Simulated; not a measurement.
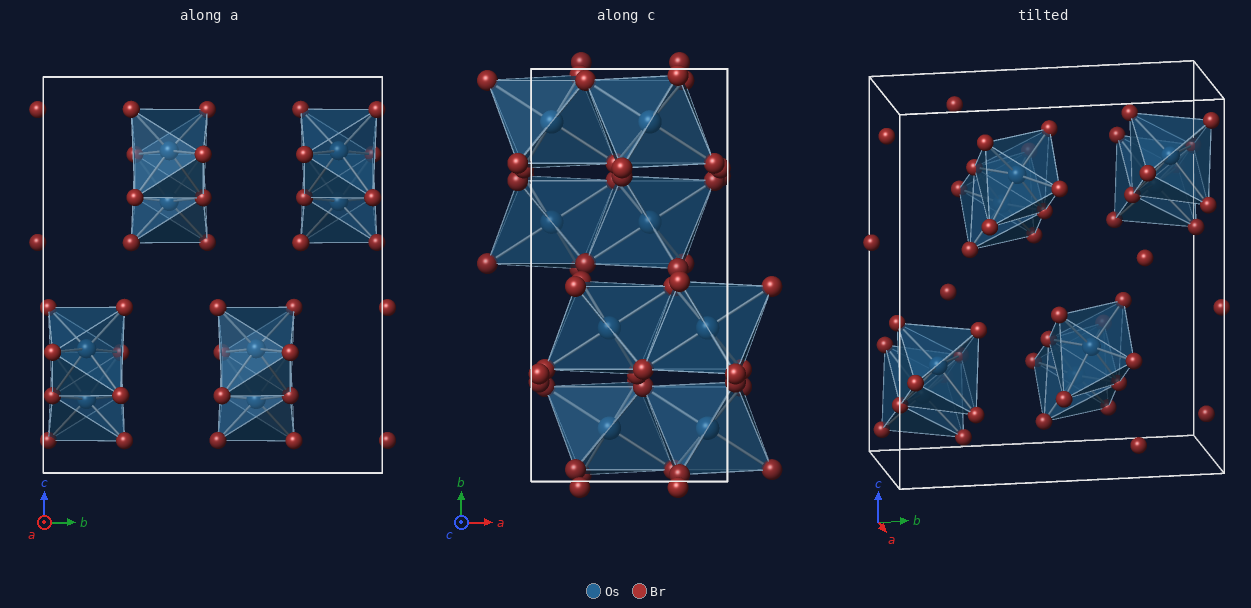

The figure gives a polyhedral picture of the atoms, viewed along the a axis, along the c axis and slightly off an axis. Thin lines show the conventional unit cell, with boundary atoms drawn in all their periodic places. Some neighbours outside the box are added.

Cell parameters: a = 6.46 Å, b = 13.54 Å, c = 15.82 Å, α = 90.00°, β = 90.00°, γ = 90.00°.

The composition is OsBr$_{4}$.

> What is Os bonded to?

Six Br in a distorted octahedral arrangement at about 2.4 to 2.6 Å.

> What extended units do the bonds make?

The bonds build OsBr4 chains along [100].

> What are the polyhedra, and do they share corners, edges or faces?

The polyhedra are OsBr6 octahedra; they share edges.

Starting structure: a structure listed in the Materials Project. It was relaxed with DFT PBE, scalar-relativistic, plane waves, PAW.

Cost: the PBE cell relaxation behind this (40 atoms in its input) took 7 min (wall time) on 8 threads of Intel Xeon 6975P-C (Granite Rapids), with a peak memory of 17 GiB. The host was shared with other jobs. The program was a development build.
